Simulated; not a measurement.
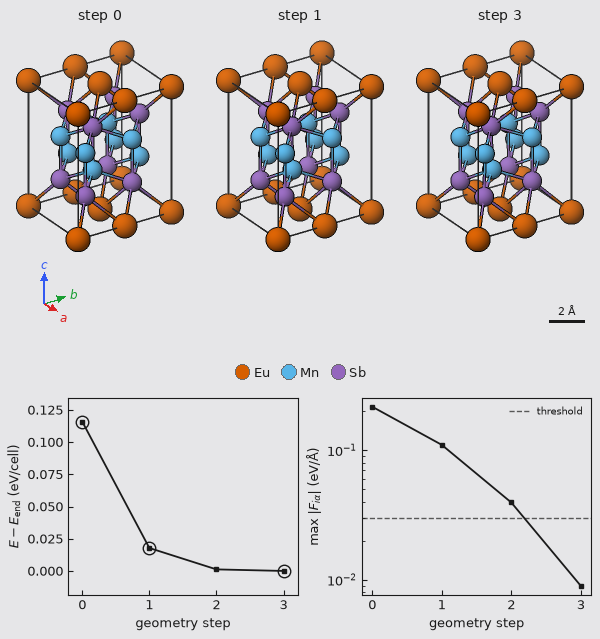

Frames of a relaxation of a defect cell of composition Eu3Mn8Sb8, marked on the history of the run. The picture is a ball-and-stick view of the cell of the calculation, reduced to other axes, seen slightly off an axis. Lengths and directions refer to the drawn axes.

These are results of DFT PBEsol, scalar-relativistic, plane waves, PAW, not measurements. (plane-wave cutoff 420 eV; k-point mesh 3 × 3 × 3; occupations gaussian; smearing width 0.05 eV; collinear spin; atoms relaxed in a fixed cell; force threshold 0.03 eV/Å; at most 40 steps)

What happens along the run?

Over 3 geometry steps the energy falls by 0.116 eV per cell of the calculation. The largest force component goes from 0.22 to 0.009 eV/Å. The largest moves, 0.12 Å, are those of Mn atoms. Largest moves by element: Mn 0.12 Å, Sb 0.12 Å. Eu stays in place. The cell stays as it was. Among the contacts that change: Mn–Sb 2.611 → 2.682 Å, Mn–Sb 2.576 → 2.625 Å, Eu–Sb 3.152 → 3.199 Å, Mn–Sb 2.611 → 2.636 Å. Bond angles that change, for instance: Sb–Mn–Sb 107.8° → 102.8°, Sb–Eu–Sb 96.0° → 91.7°, Sb–Eu–Sb 84.0° → 88.3°. The run took 100 s on 8 threads of Arm Neoverse V2, on a shared host, peak memory 3.5 GiB. From step 0 to 1: Mn atoms move most (0.08 Å), energy −98.1 meV per cell of the calculation. From step 1 to 3: Mn and Sb atoms move most (0.04 Å), energy −17.8 meV per cell of the calculation.

Limits of the set-up: the periodic images lie only 7.5 Å apart, so the values are limited by the cell's size; 4f states are treated without a Hubbard U.
